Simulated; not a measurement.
# TiS2: band gap under strain, part 2 of 2

Plane waves, PAW.

## Step 5: -3.4 % biaxial strain in x and y, z held: PBE

It is trigonal, P-3m1 (No. 164); conventional cell a = 3.297 Å, c = 5.741 Å, 18.01 Å³ an atom. Around Ti lie 6 S at 2.39 Å; around S lie 3 Ti at 2.39 Å.

Contents of input.yaml:

```yaml
crystal:
  lattice:
    - [3.2966463242, 0.0, 0.0]
    - [-1.6483231621, 2.8549794641, 0.0]
    - [0.0, 0.0, 5.7407101477]
  atoms:
    - { symbol: Ti, position: [0.0, 0.0, 0.0] }
    - { symbol: S, position: [0.3333333333, 0.6666666667, 0.2523537667] }
    - { symbol: S, position: [0.6666666667, 0.3333333333, 0.7476462333] }
kpoints:
  mp_grid: { grid: [12, 12, 4] }
  band_path:
    path:
      - [0.0, 0.0, 0.0]
      - [0.5, 0.0, 0.0]
      - [0.3333333333, 0.3333333333, 0.0]
      - [0.0, 0.0, 0.5]
      - [0.5, 0.0, 0.5]
      - [0.3333333333, 0.3333333333, 0.5]
      - [0.0, 0.5, 0.5]
    npoints: 1
hamiltonian:
  xc: pbe
scf:
  occupations: { method: fermi_dirac, width: 0.02 }
  n_extra_bands: 4
output:
  forces: true
  stress: true
  eigenvalues: true
```

On the command line:

```
$ dft run input.yaml --threads 4 --pin off --max-ram 4608MiB --backend cpu --events-out ev --progress --plain --runs-dir out
```

What it wrote:

```text
Warning: RAYON_NUM_THREADS=4 ignored (pool sized by the plan → 4); use --threads N
scf.n_extra_bands = 4 over 12 filled bands (N_el = 24.0): the run solves 16 bands
Engine: dft, aarch64-unknown-linux-gnu
Pseudopotentials: kind: paw
Pseudopotential: Ti, paw, valence charge 12, recommended cutoff 420 eV (normal), Ti.paw
Pseudopotential: S, paw, valence charge 6, recommended cutoff 420 eV (normal), S.paw
Functional definition: PBE
  parameter kappa = 0.804
  parameter beta = 0.06672455060314922
  exchange = pbe_x(kappa = kappa, mu = beta*pi^2/3)
  correlation = pbe_c(beta = beta)
Crystal: 3 atoms, lattice volume = 54.031 Å³
Basis set: ecut = 420 eV, 1051 PW (Γ), exchange–correlation on 48×48×80 points (8 copies of the dense FFT grid, shifted against one another)
Bands: 16, of which v1, the nominal top of the filled ones, is band 12 counted from 1 (11 counted from 0)
Symmetry: 12 space group operations
Space group: P-3m1 (ITA 164), of the structure as read, at distance tolerance 3.8e-5 Å
k-points: 69 of 576
Non-local potential: Ti, projectors of the file, l = 0: 3, l = 1: 2, l = 2: 3, l = 3: 1
Non-local potential: S, projectors of the file, l = 0: 2, l = 1: 2, l = 2: 2
PAW form: soft (Blöchl's): semilocal exchange-correlation on the pseudo side does not see the compensation charge
PAW one-centre angular grid: Ti, 590 points (default); XC on 64 Gauss nodes
PAW one-centre angular grid: S, 110 points (default); XC on 64 Gauss nodes
Initial density: superposition of atomic densities (neutral atoms: chi_scale 0, normalization atom), corrected by the library's trained network
Initial wavefunctions: pseudopotential atomic-orbital guess
Functional: x = pbe(κ = 0.804, μ = 0.2195149727645171), c = pbe(β = 0.06672455060314922)
SCF iter   1: F=—  HF=-4307.587565 eV  |F-HF|=—  |Δ(HF+E_count)|=         —  Δρ=3.32e-3  dr2=1.11e-2  ethr=1.77e-3  ⟨swp⟩=5.8  Hψ=6086  notcnv=0
preconditioner: auto → none  [insulator: Δε(μ)=0.050 eV  Ē_g=7.324 eV  σ=0.020 eV  W_gap=0.53  n_scr=10 (ndim 8)  ℏωp=20.2 eV  f_vac=0.007  D(μ)=0.38/eV (n_scr^D=2)  ε∞_Penn≈8.6]
SCF iter   2: F=—  HF=-4307.585895 eV  |F-HF|=—  |Δ(HF+E_count)|=   1.67e-3  Δρ=1.24e-3  dr2=9.74e-4  ethr=4.61e-5  ⟨swp⟩=2.0  Hψ=1918  notcnv=0
SCF iter   3: F=—  HF=-4307.586043 eV  |F-HF|=—  |Δ(HF+E_count)|=   1.47e-4  Δρ=3.74e-4  dr2=2.62e-4  ethr=4.06e-6  ⟨swp⟩=2.0  Hψ=1800  notcnv=0
SCF iter   4: F=—  HF=-4307.586016 eV  |F-HF|=—  |Δ(HF+E_count)|=   2.63e-5  Δρ=1.19e-4  dr2=2.69e-6  ethr=1.09e-6  ⟨swp⟩=2.0  Hψ=1512  notcnv=0
SCF iter   5: F=—  HF=-4307.586061 eV  |F-HF|=—  |Δ(HF+E_count)|=   4.44e-5  Δρ=1.18e-5  dr2=3.25e-7  ethr=1.12e-8  ⟨swp⟩=2.0  Hψ=1653  notcnv=0
SCF iter   6: F=-4307.586061 eV  HF=-4307.586061 eV  |F-HF|=1.18e-9  |Δ(HF+E_count)|=   4.40e-8  Δρ=2.40e-6  dr2=4.76e-9  ethr=4.17e-10  ⟨swp⟩=4.1  Hψ=3645  notcnv=0
SCF 1 converged in 6 iterations: F = -4307.586061 eV  dr2 = 4.76e-9
NSCF: frozen V_eff on 7 k-points
SCF converged after 6 iterations
Free energy (F): -4307.586061 eV
Harris-Foulkes:  -4307.586061 eV  (|F-HF|=1.18e-9)
Internal energy: -4307.585493 eV  (E = F + TS)
E sigma→0 (E₀):  -4307.585777 eV
Entropy (-TS):   -0.000568 eV (-0.189 meV/atom)
Fermi energy:    8.537122 eV
--- Per-component energies (eV) ---
  E_band       = -195.688889
  E_kinetic    = 488.582231
  E_local      = -1553.099723  (includes V_loc(G=0)·N_el)
  E_nonlocal   = 63.030008
  E_hartree    = 642.119877
  E_xc         = -293.601350
  E_vxc        = -299.382047  (∫ρ·V_xc dr)
  E_paw        = -2247.174407  (= ΣΔE_a)
  E_vpaw       = -179.056812  (= ΣTr[D̂ρ^β])
  E_aug_tail   = 0.000138  (compensation charges beyond the density's cutoff)
  E_ewald      = -1407.442266
  E_smearing   = -0.000568  (= −TS)
  E_closure    = 0.000000  (closes the sum)
  Σ components = -4307.586061   (vs F -4307.586061, Δ=0.00e0)
--- Forces (eV/Å), atoms counted from 1 ---
  atom   1  Ti    -0.00000000     0.00000000     0.00000000
  atom   2  S     -0.00000000     0.00000000     0.13738741
  atom   3  S     -0.00000000    -0.00000000    -0.13738741
  max |Σ_I F_I| component: 3.70e-17 eV/Å
--- Stress (GPa, compression-positive) ---
        7.457380       0.000000      -0.000000
        0.000000       7.457380      -0.000000
       -0.000000      -0.000000       3.679199
  P = ⅓ Tr σ = 6.1980 GPa (61.980 kbar)
--- Band table (eV; the first three rows and the last of 69) ---
  k-point 0: bands = ["-48.7917", "-25.0508", "-24.9783", "-24.9783", "-5.4634", "-3.7457", "2.9207", "5.9721", "5.9721", "8.4139", "8.9301", "8.9301", "9.2309", "9.2309", "9.3941", "12.2931"]
  k-point 1: bands = ["-48.7917", "-25.0509", "-24.9783", "-24.9783", "-5.3099", "-4.0162", "3.5061", "5.9921", "5.9921", "7.1697", "8.8411", "8.8411", "9.2230", "9.2230", "9.9505", "12.4439"]
  k-point 2: bands = ["-48.7917", "-25.0509", "-24.9783", "-24.9783", "-5.0666", "-4.3678", "4.4985", "5.8479", "6.0127", "6.0127", "8.7571", "8.7571", "9.2138", "9.2138", "10.1823", "12.5957"]
  k-point 68: bands = ["-48.7701", "-25.1065", "-25.1065", "-25.0072", "-3.3133", "-3.3133", "4.0204", "4.0204", "4.6021", "5.3740", "6.2351", "6.2351", "10.1179", "10.2072", "10.2072", "12.5545"]
```

Wall time 1.5 s (4 threads of Arm Neoverse V1, shared host); peak memory 0.36 GiB.

At the PBE level the bands overlap by 0.53 eV: a metal or semimetal.

Levels at the named points, in eV from the top of band v (v: the last filled band by count, c: the next):

| point | v−1 | v | c | c+1 |
| --- | --- | --- | --- | --- |
| Γ | 0.00 | 0.00 | 0.30 | 0.30 |
| M | -2.96 | -1.73 | -0.18 | 1.52 |
| K | -3.09 | -2.87 | 1.18 | 1.70 |
| A | -0.17 | -0.17 | 0.28 | 0.28 |
| L | -1.69 | -1.40 | -0.53 | 1.52 |
| H | -2.69 | -2.69 | 1.19 | 1.28 |

## Step 6: -3.4 % biaxial strain in x and y, z held: r2SCAN

Edit input.yaml of step 5 so:

```diff
@@ -22,3 +22,3 @@
 hamiltonian:
-  xc: pbe
+  xc: r2scan
 scf:
@@ -30 +30,5 @@
   eigenvalues: true
+  write_density: true
+  write_potential: true
+  elf: true
+  volumetric_format: npy
```

On the command line:

```
$ dft run input.yaml --threads 4 --pin off --max-ram 4608MiB --backend cpu --events-out ev --progress --plain --runs-dir out
```

What it wrote, cut to the lines that bear on the results:

```text
Warning: RAYON_NUM_THREADS=4 ignored (pool sized by the plan → 4); use --threads N
scf.n_extra_bands = 4 over 12 filled bands (N_el = 24.0): the run solves 16 bands
[...]
[... 4 set-up lines as earlier in the session ...]
[...]
Crystal: 3 atoms, lattice volume = 54.031 Å³
Basis set: ecut = 500 eV, 1329 PW (Γ), exchange–correlation on 100×100×180 points (64 copies of the dense FFT grid, shifted against one another)
Bands: 16, of which v1, the nominal top of the filled ones, is band 12 counted from 1 (11 counted from 0)
[... 2 set-up lines as earlier in the session ...]
k-points: 69 of 576
[...]
SCF iter   9: F=-4320.396305 eV  HF=-4320.396305 eV  |F-HF|=2.09e-8  |Δ(HF+E_count)|=   9.43e-9  Δρ=4.65e-6  dr2=2.58e-8  dr2_τ=3.48e-10  ethr=2.17e-10  ⟨swp⟩=5.2  Hψ=6152  notcnv=0
[...]
NSCF: frozen V_eff on 7 k-points
SCF converged after 9 iterations
Free energy (F): -4320.396305 eV
[...]
E sigma→0 (E₀):  -4320.396021 eV
Entropy (-TS):   -0.000568 eV (-0.189 meV/atom)
Fermi energy:    8.568146 eV
[...]
--- Forces (eV/Å), atoms counted from 1 ---
  atom   1  Ti    -0.00000000     0.00000000     0.00000000
  atom   2  S      0.00000000     0.00000000    -0.04243902
  atom   3  S     -0.00000000    -0.00000000     0.04243902
[...]
--- Stress (GPa, compression-positive) ---
        7.860229       0.000000      -0.000000
        0.000000       7.860229      -0.000000
       -0.000000      -0.000000       1.928417
  P = ⅓ Tr σ = 5.8830 GPa (58.830 kbar)
--- Band table (eV; the first three rows and the last of 69) ---
  k-point 0: bands = ["-51.3893", "-26.5764", "-26.5068", "-26.5068", "-6.2536", "-4.4683", "2.5925", "5.6633", "5.6633", "8.2256", "8.7643", "8.7643", "9.2486", "9.2486", "9.4750", "12.3409"]
[...]
```

Wall time 5.2 s (4 threads of Arm Neoverse V1, shared host); peak memory 0.5 GiB.

r2SCAN: no gap; the band counted as the lowest empty one dips 0.32 eV below the top of the last filled one.

Stress along x, y, z: 7.86, 7.86, 1.93 GPa (compression positive).

## Step 7: -3.4 % biaxial strain in x and y, z held: HSE06

Edit input.yaml of step 6 so:

```diff
@@ -10,3 +10,3 @@
 kpoints:
-  mp_grid: { grid: [12, 12, 4] }
+  mp_grid: { grid: [6, 6, 4] }
   band_path:
@@ -22,3 +22,3 @@
 hamiltonian:
-  xc: r2scan
+  xc: hse06
 scf:
```

On the command line:

```
$ dft run input.yaml --threads 4 --pin off --max-ram 4608MiB --backend cpu --events-out ev --progress --plain --runs-dir out
```

What it wrote, cut to the lines that bear on the results:

```text
Warning: output.stress: scf.convergence.dr2_threshold = 1e-7 eV (the SCF's general default) is looser than the 3e-10 eV advised for a printed stress (1e-10 eV for each atom of the cell: 3). What an SCF threshold leaves in a stress goes as its square root, and in the free energy as the [...]
Warning: output.stress: scf.exx.energy_threshold = 1e-6 eV is looser than the 3e-8 eV advised for a stress under a hybrid functional (1e-8 eV for each atom of the cell: 3). Every SCF of the exchange loop can meet its threshold on dr2 while the loop round them stops early: no threshold on [...]
Warning: RAYON_NUM_THREADS=4 ignored (pool sized by the plan → 4); use --threads N
scf.n_extra_bands = 4 over 12 filled bands (N_el = 24.0): the run solves 16 bands
[...]
[... 4 set-up lines as earlier in the session ...]
[...]
Crystal: 3 atoms, lattice volume = 54.031 Å³
Basis set: ecut = 420 eV, 1051 PW (Γ), exchange–correlation on 48×48×80 points (8 copies of the dense FFT grid, shifted against one another)
[...]
hybrid outer 4: dexx = +1.971e-9 eV, tail = 5.34e-10 eV, Δε = 4.62e-5 eV (about 9.84e-6 eV left of the loop's levels), ΔF = 2.65e-5 eV/Å (tail 2.42e-4)
NSCF: frozen V_eff on 7 k-points
hybrid SCF converged: 4 outer / 29 inner (+7 warm-up), last move |dexx| = 1.97e-9 eV, tail = 5.34e-10 eV
Stability not checked: this state was not tested for a lower state beside it, because the functional holds exact exchange (a hybrid, or Hartree-Fock), whose exchange loop this test does not read (fock_operator; see scf.lower_state_search)
Free energy (F): -4308.274602 eV
Frozen-core exchange: fock
[...]
E sigma→0 (E₀):  -4308.274220 eV
Entropy (-TS):   -0.000764 eV (-0.255 meV/atom)
Fermi energy:    8.639502 eV
[...]
--- Forces (eV/Å), atoms counted from 1 ---
  atom   1  Ti    -0.00000000     0.00000000     0.00000000
  atom   2  S      0.00000000     0.00000000    -0.27018157
  atom   3  S      0.00000000    -0.00000000     0.27018157
[...]
--- Stress (GPa, compression-positive) ---
        7.140553      -0.000000      -0.000000
       -0.000000       7.140553      -0.000000
       -0.000000      -0.000000       0.577678
  P = ⅓ Tr σ = 4.9529 GPa (49.529 kbar)
--- Band table (eV; the first three rows and the last of 24) ---
  k-point 0: bands = ["-54.0583", "-28.6778", "-28.5850", "-28.5850", "-7.4062", "-5.4810", "1.8322", "5.1523", "5.1523", "7.9995", "8.6212", "8.6212", "9.5778", "9.5778", "9.8677", "12.7616"]
[...]
```

It took 44 s on 4 threads of Arm Neoverse V1, shared host; peak memory 1.4 GiB.

Gap with HSE06: 0.05 eV, valence top at Γ, conduction bottom at L. Least direct gap: 0.96 eV.

## Step 8: Gaps side by side

The summary covers parts 1 to 2. Changes of volume or cell count from the first structure of part 1.

Least gap in eV (negative: overlap), with the change from the unstrained cell in brackets:

| state | volume change (%) | PBE | r2SCAN | HSE06 |
| --- | --- | --- | --- | --- |
| -5.5 % equal strain in all directions | -15.7 | -0.86 (-0.78) | -0.67 (-0.81) | -0.42 (-1.03) |
| -3.4 % biaxial strain in x and y, z held | -6.6 | -0.53 (-0.45) | -0.32 (-0.46) | 0.05 (-0.56) |

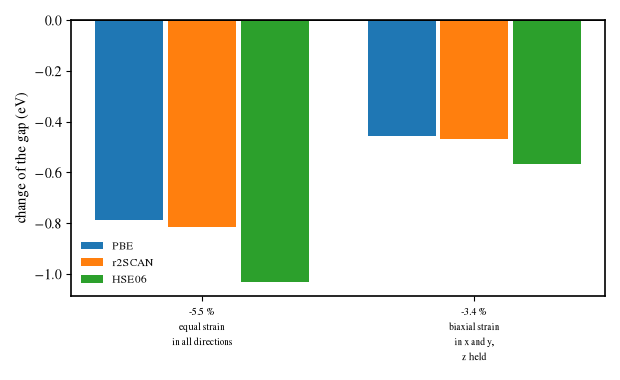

Change of the gap from the unstrained cell, by state and level of theory.

With HSE06, of the states in the table -5.5 % equal strain in all directions shifts the gap most, by -1.033 eV. PBE and HSE06 differ by 0.69 eV on the unstrained gap, and by at most 0.25 eV on its change.
